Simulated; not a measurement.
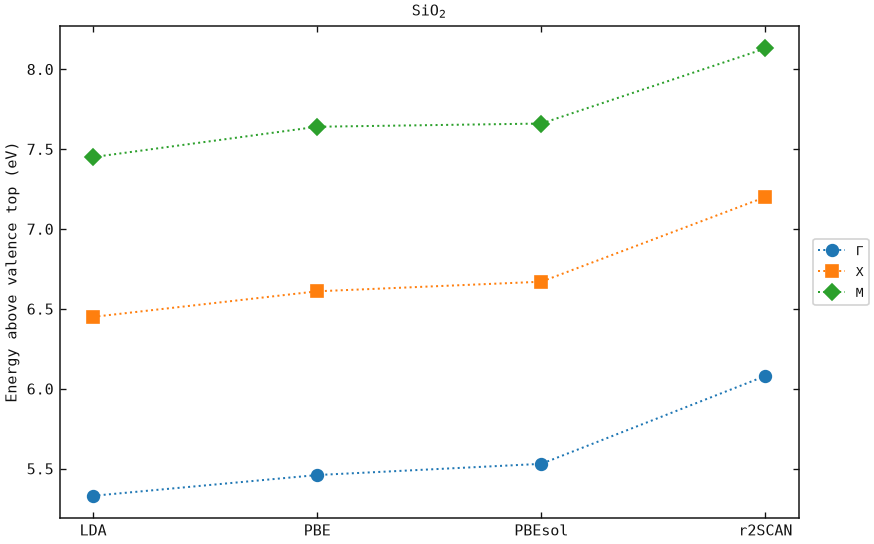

Lowest conduction level at each named k point, counted from the valence-band top at M, by several methods on one cell of SiO₂, space group I4/mmm (No. 139), 12 atoms in the primitive cell; a = 8.944 Å, c = 5.224 Å (tetragonal axes). All runs are without spin-orbit coupling and carry no moments. In reduced coordinates of the cell that was run, X is (0, 0, 0.5) and M is (−0.5, 0.5, 0.5). The cell is at 4 GPa in PBE.

```csv
method,program,Γ (eV),X (eV),M (eV)
LDA,unnamed code,5.33,6.45,7.45
PBE,unnamed code,5.46,6.61,7.64
PBEsol,unnamed code,5.53,6.67,7.66
r2SCAN,unnamed code,6.08,7.20,8.13
```

One method is left out: HSE06. Predict its row. It was run as: HSE06, built-in PAW, 4×4×4 k mesh, 420 eV cutoff, Fermi-Dirac smearing of 0.05 eV.

Exact exchange opens the gap over the semilocal values shown, the highest of which is 6.08 eV (r2SCAN) at Γ. HSE06 gives 7.15 eV at Γ, 8.32 eV at X and 9.28 eV at M, which is +1.69 eV from PBE at Γ.

Does HSE06 shift these levels rigidly from PBE?

The shifts are +1.69 eV at Γ, +1.71 eV at X and +1.64 eV at M, and at points that aren't plotted +1.72 eV (N): over the named points that both runs hold, a spread of 0.08 eV on a mean of 1.69 eV, so one shift describes them well.

How do the methods rank at Γ?

From low to high: LDA 5.33, PBE 5.46, PBEsol 5.53, r2SCAN 6.08, HSE06 7.15 eV.

Settings. LDA: built-in PAW, 6×6×6 k mesh, 420 eV cutoff, Fermi-Dirac smearing of 0.05 eV. PBE: built-in PAW, 6×6×6 k mesh, 420 eV cutoff, Fermi-Dirac smearing of 0.05 eV. PBEsol: built-in PAW, 6×6×6 k mesh, 420 eV cutoff, Fermi-Dirac smearing of 0.05 eV. r2SCAN: built-in PAW, 6×6×6 k mesh, 500 eV cutoff, Fermi-Dirac smearing of 0.05 eV.

The usual form of SiO2 is α-quartz. LDA, PBEsol, r2SCAN and HSE06: the PAW data sets were made with another functional. LDA, GGA and most meta-GGA functionals understate gaps. In reduced coordinates of the cell that was run, N is (0, 0.5, 0).

Wall time of the runs with 12 atoms in the input: PBE single point, 4.8 s on 4 threads; HSE06 single point, 20 s on one NVIDIA H100 GPU, with 2 threads; LDA band structure, 32 s on 4 threads; PBEsol band structure, 52 s on 4 threads; r2SCAN band structure, 71 s on 4 threads. They ran on 2 to 4 threads of various AMD EPYC, Arm Neoverse and Intel Xeon processors, plus one NVIDIA H100 GPU for one of the runs. Each time covers all that its run computed. The hosts were shared with other jobs. The program was a development build.
